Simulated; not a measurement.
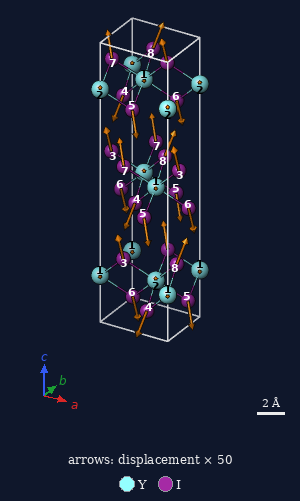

A relaxation of solid YI₃ (built on the database structure type). The starting structure is drawn; orange arrows show the displacements (the part carried along by the change of the cell is left out), magnified 50 times.

A ball-and-stick model of the conventional cell (3 times the calculation's cell), seen slightly off an axis. Lengths and directions refer to the drawn axes.

Level of theory: DFT, PBEsol, plane waves, PAW. Set-up: plane-wave cutoff 420 eV; k-point mesh 4 × 4 × 4; occupations fermi dirac; smearing width 0.03 eV; no spin polarisation; cell and atoms relaxed; force threshold 0.01 eV/Å; at most 120 steps.

Question: Which element moves most?

Answer: Iodine: up to 0.046 Å, against 0.007 Å for yttrium.

Question: What happened in the run?

Answer: Over 4 accepted moves (5 points after the start) the energy falls by 6.6 meV per atom. The largest force component goes from 0.15 to 0.0018 eV/Å. The pressure goes from −1.03 to −0.01 GPa. The SCF was repeated once at an unchanged geometry on a basis and grid sized afresh for the cell, which shifted the energy by 0.3 meV per atom at most. The largest moves relative to the cell, 0.046 Å, are those of I3, I4, I5, I6, I7 and I8. I4 goes along [−1 −1 −1]. Largest moves by element: I 0.046 Å, Y 0.007 Å. Cell: a = b 7.619 → 7.474 Å (−1.9 %), c 21.629 → 21.027 Å (−2.8 %). Volume −6.5 %. Among the contacts that change: Y1–I3 3.037 → 3.002 Å. The space group stays R-3 (No. 148).

Run time: the PBEsol relaxation behind this (8 atoms in its input) needed 53 s of wall time on 2 threads of AMD EPYC 7R13 (Zen 3), with a peak memory of 0.89 GiB. The command was `dft run input.yaml --threads 2 --pin off --max-ram 29491MiB --backend cpu --events-out ev --progress --plain --runs-dir out`. The host was shared, so the time is rough. The program was a development build.
